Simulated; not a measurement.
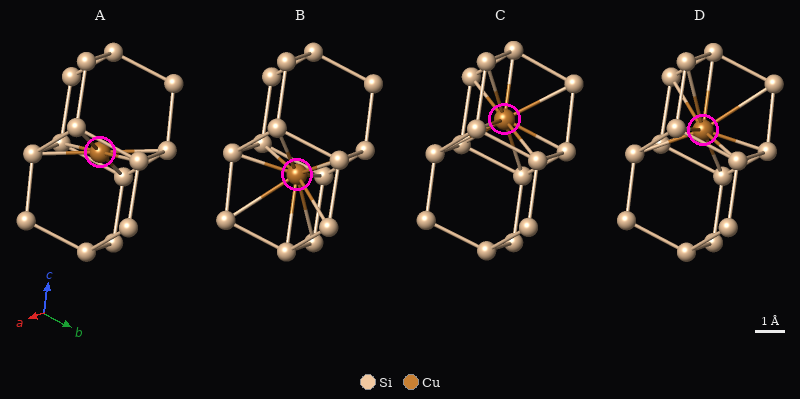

4 geometries from a converged minimum-energy path of a defect cell of composition CuSi₃₂ (cell charge +1) (33 atoms in the cell), shuffled. A ball-and-stick model of the atoms within 4.2 Å of the middle of the path, seen slightly off an axis. The moving atom is ringed, with any periodic copies. Bonds to atoms that aren't drawn are left out.

These are results of an electronic-structure code, DFT PBE, scalar-relativistic, plane waves, PAW, not measurements. Run with plane-wave cutoff 420 eV; k-point mesh 2 × 2 × 2; Gaussian smearing 0.02 eV; 5 movable images; climbing image.

Which of them lies highest in energy?

A. In order along the path, whose images run from 0 to 6: B (image 1, +0.048 eV), A (image 3, +0.119 eV), D (image 5, +0.048 eV), C (image 6, 0.000 eV). The Cu atom travels furthest, 2.34 Å from end to end, along +c, on a straight line. At the highest image its nearest neighbour (Si) is 2.36 Å away, against 2.43 Å at the start, and the surrounding atoms stand up to 0.06 Å off the mean of their end positions.

Limits of the set-up: the cell is charged, on a uniform background, and energies carry no finite-size correction.

Cost: 3.2 min on 4 threads of Intel(R) Xeon(R) Platinum 8175M CPU @ 2.50GHz (Skylake/Cascade Lake), on a shared host, peak memory 2.4 GiB.
